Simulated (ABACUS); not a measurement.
# A series of single points on MnAu

System: MnAu (P4/mmm, 2 atoms in the cell).
Method: Kohn-Sham DFT of a periodic cell, PBE, PseudoDojo NC SR 0.4.1 PBE standard, spin-polarised (ABACUS 3.10.1).

The 7 runs differ only in the geometry, by an even scaling of the cell at fixed fractional positions. The structure derives from a Materials Project entry.

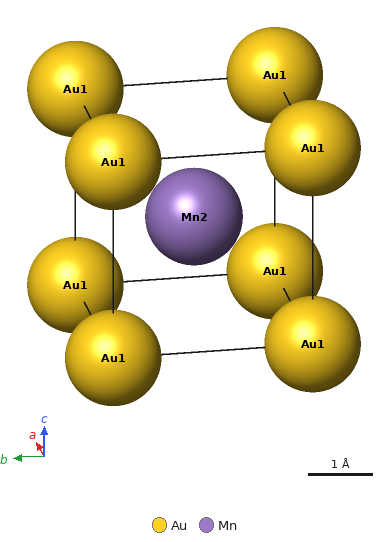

Figure 1. The structure of run 4 (spheres-only view of the cell of the calculation, seen at an oblique angle; atoms are numbered from 1 in the order of the input).

### The input of run 4
```
INPUT_PARAMETERS
suffix              MnAu
calculation         scf
basis_type          pw
pseudo_dir          ./
symmetry            1
dft_functional      pbe
ecutwfc             97
pseudo_rcut         10
nspin               2
nbands              23
ks_solver           dav
smearing_method     fd
smearing_sigma      0.00367493
scf_thr             1e-08
scf_nmax            100
mixing_type         broyden
mixing_beta         0.4
cal_force           1
cal_stress          1
kpar                4
```

### File STRU of run 4
```
ATOMIC_SPECIES
Au 196.9666 Au.upf
Mn 54.9380 Mn.upf

LATTICE_CONSTANT
1.8897261246

LATTICE_VECTORS
3.1887250000 0.0000000000 0.0000000000
0.0000000000 3.1887250000 0.0000000000
0.0000000000 0.0000000000 3.3098630000

ATOMIC_POSITIONS
Direct

Au
0.0
1
0.0000000000 0.0000000000 0.0000000000 1 1 1 mag 0

Mn
0.0
1
0.5000000000 0.5000000000 0.5000000000 1 1 1 mag 4
```

### File KPT of run 4
```
K_POINTS
0
Gamma
8 8 8 0 0 0
```

Command:
```bash
OMP_NUM_THREADS=1 mpirun -np 4 abacus > log
```

Lattice vectors (Å) and fractional positions of run 4:
```
   3.188725    0.000000    0.000000
   0.000000    3.188725    0.000000
   0.000000    0.000000    3.309863
Au  0.000000  0.000000  0.000000
Mn  0.500000  0.500000  0.500000
```

Run 3 differs from it as follows:
```diff
-3.1887250000 0.0000000000 0.0000000000
-0.0000000000 3.1887250000 0.0000000000
-0.0000000000 0.0000000000 3.3098630000
+3.1673235162 0.0000000000 0.0000000000
+0.0000000000 3.1673235162 0.0000000000
+0.0000000000 0.0000000000 3.2876484850
```

### Results, with one run withheld

```csv
run,volume per atom (Å³),"free energy per atom, from the lowest run given (meV)",pressure (GPa)
1,15.818,17.32,6.66
2,16.154,6.25,3.90
3,16.491,?,?
4,16.827,0.00,−0.82
5,17.164,3.84,−2.84
6,17.500,11.74,−4.65
7,17.837,23.26,−6.28
```

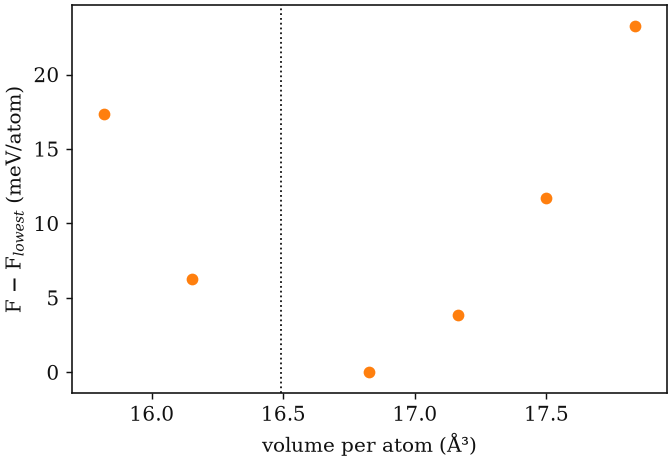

Figure 2. Free energy per atom of the runs given; the dotted line marks run 3.

Estimate the energy of run 3 from the others.

A cubic polynomial in V^(−2/3) (the Birch–Murnaghan form), fitted to the 6 runs given, misses them by at most 0.02 meV per atom. With x = V^(−2/3) − 0.15210 Å⁻², it reads F = 0.17787 − 1031 x + 5.4918e+05 x² + 1.8565e+05 x³ (meV per atom). At run 3 it gives 0.64 meV per atom, and the run itself gives 0.65. The slope of the fit gives a pressure −dF/dV of 1.44 GPa there, and the run prints 1.42 GPa. The fit has its minimum at 16.703 Å³ per atom, where V d²F/dV² gives 110 GPa. Cell shape and fractional positions are held, so this is the stiffness under even scaling; the relaxed bulk modulus wasn't computed.

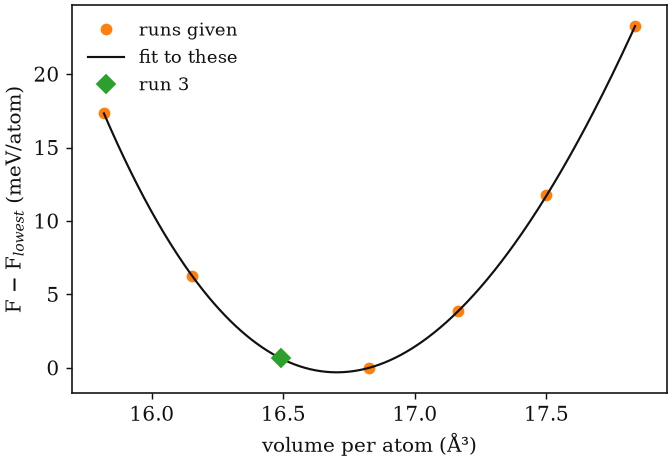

Figure 3. The fit and the withheld run.

### Some lines of the output (run 3)
```
[...]
 E_Fermi        1.2901220760         17.5530113492
 E_Fermi        1.2893404492         17.5423767715
 E_Fermi        1.2899521818         17.5506998200
 E_Fermi        1.2889174778         17.5366219503
 E_Fermi        1.2885860508         17.5321126548
 E_Fermi        1.2887432380         17.5342512958
 E_Fermi        1.2888469536         17.5356624185
 E_Fermi        1.2888548131         17.5357693533
 E_KS(sigma->0) -514.2446177607      -6996.6569673777
 E_Fermi        1.2888278291         17.5354022161
 final etot is -6996.6619651 eV
 EFERMI = 17.535402216 eV
 TOTAL-PRESSURE: 14.232597 KBAR
 !FINAL_ETOT_IS -6996.6619651316659656 eV
```

Notes: Spin–orbit coupling is left out, which matters for Au.

Run times: 7 timed runs behind this (PBE equation of state; inputs of 2 atoms) needed 79 to 83 s of wall time each (median 82 s), on 4 MPI ranks of Intel Xeon Platinum 8259CL (Skylake/Cascade Lake). The hosts were shared with other jobs, which can slow a run.
